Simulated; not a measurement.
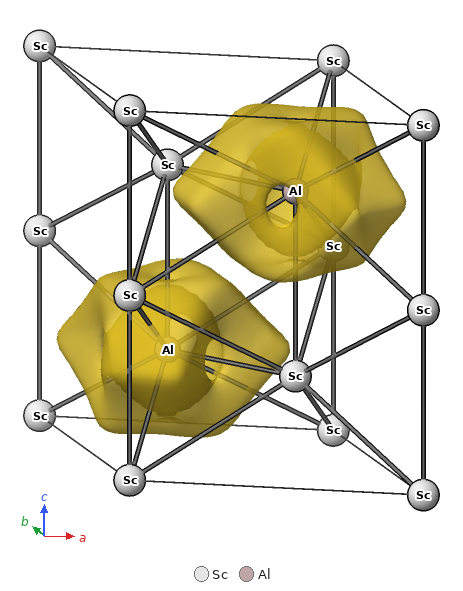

*Sc2Al. Isosurface of the ELF at 0.65 (yellow), seen slightly off an axis. Core shells and regions of very low density are left out. Sticks mark near contacts.*

Space group P6₃/mmc; a structure from a database of computed crystals, not necessarily the ambient phase.

Computed with DFT r2SCAN, scalar-relativistic, plane waves, PAW.

Core electrons are frozen (PAW), and the valence fields are smoothed inside the atomic spheres.

Input file:

```
crystal:
  lattice:
    - [4.8880285218, 0.0, 0.0]
    - [-2.4440142609, 4.2331568743, 0.0]
    - [0.0, 0.0, 6.1633237611]
  atoms:
    - { symbol: Sc, position: [0.0, 0.0, 0.0] }
    - { symbol: Sc, position: [0.0, 0.0, 0.5] }
    - { symbol: Sc, position: [0.3333333333, 0.6666666667, 0.75] }
    - { symbol: Sc, position: [0.6666666667, 0.3333333333, 0.25] }
    - { symbol: Al, position: [0.3333333333, 0.6666666667, 0.25] }
    - { symbol: Al, position: [0.6666666667, 0.3333333333, 0.75] }
basis:
  ecutwfc: 500
kpoints:
  mp_grid: { grid: [12, 12, 10] }
hamiltonian:
  xc: r2scan
scf:
  occupations: { method: gaussian, width: 0.15 }
output:
  forces: true
  stress: true
  eigenvalues: true
  write_density: true
  write_potential: true
  elf: true
  volumetric_format: npy
```

Run with:

```sh
dft run input.yaml --threads 1 --pin off --max-ram 2560MiB --backend cpu --events-out ev --progress --plain --runs-dir out
```

Below, planes, directions and counts refer to the conventional cell (a = 4.89 Å, b = 4.89 Å, c = 6.16 Å, α = 90.00°, β = 90.00°, γ = 120.00°).

> Describe the localisation domains.

At this value the surface marks out two regions wrapped around Al (the valence shell of each), counted in one cell of 6 atoms. Regions shared between cells count once. Profiles from the grid: Sc–Al (2.82 Å): the ELF peaks at about 0.60 in the valence shell of Al, 1.1 Å from its nucleus, and is about 0.35 at the midpoint. Sc–Sc (3.08 Å): the ELF is about 0.15 at the midpoint (no localised pair shows between them).

> Metal or insulator at this level of theory?

It has no gap at the Fermi level in this calculation.

The r2SCAN single point behind this (6 atoms in its input) took 2.1 min of wall time on one thread of Intel Xeon at 2.5 GHz (Skylake/Cascade Lake), with a peak memory of 0.88 GiB. The host was shared, and the program was a development build.
